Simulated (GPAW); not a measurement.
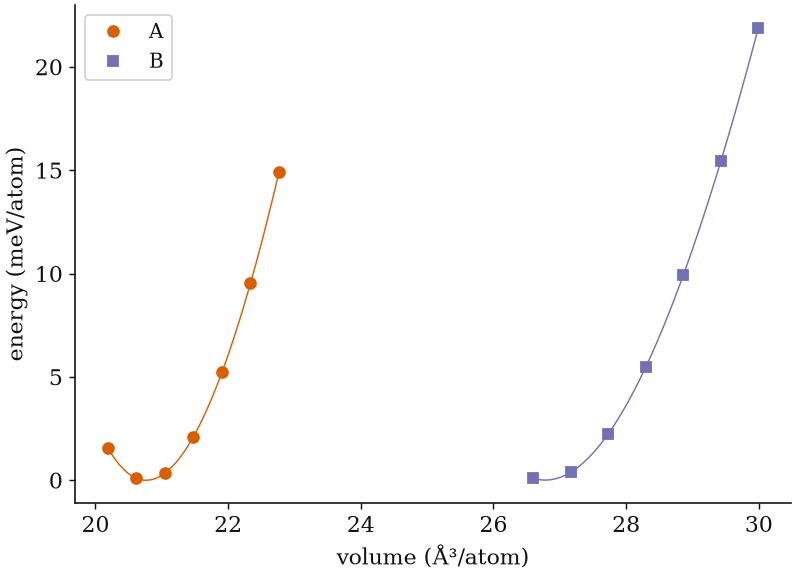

The figure compares two calculations of the energy against volume, each curve from its own zero. The first is for NaCl, space group Pm-3m (No. 221).

The cell holds 2 atoms.

Calculation (GPAW 26.7.0): PAW DFT in plane waves, on a grid or in atomic orbitals, no spin polarisation; energies at scaled volumes of the given cell, shape and fractions fixed, counted from the fit's minimum, third-order Birch-Murnaghan fit. Level: r2SCAN.

| setting | value |
| --- | --- |
| k mesh | 8×8×8 |
| occupations | Fermi–Dirac |
| smearing width | 0.05 eV |
| potentials | GPAW PAW data sets (gpaw data 1.2.1) |
| wave cutoff | 800 eV |
| program settings | basis pw |

In the second, Na is replaced by K on all its sites, which gives KCl in the same structure. The second calculation uses wave cutoff 600 eV and k mesh 7×7×7.

**Which of A and B is the second calculation, and what did the change do?**

B. The equilibrium volume rises from 20.77 to 26.78 Å³/atom (+29 %) and the bulk modulus falls from 29.5 to 22.8 GPa (−23 %).

For both, limits of the calculation: the fit and the printed pressures may not fully agree, or the minimum may lie near the end of the range.

V0 and the bulk modulus come from third-order Birch–Murnaghan fits.

Run times: of two timed runs behind this (r2SCAN equation of state; inputs of 2 atoms), the shorter took 3.7 min of wall time and the longer 6.7 min, on one thread of Arm Neoverse V2 or Intel Xeon Platinum 8488C (Sapphire Rapids). The hosts were shared, so the times are rough.
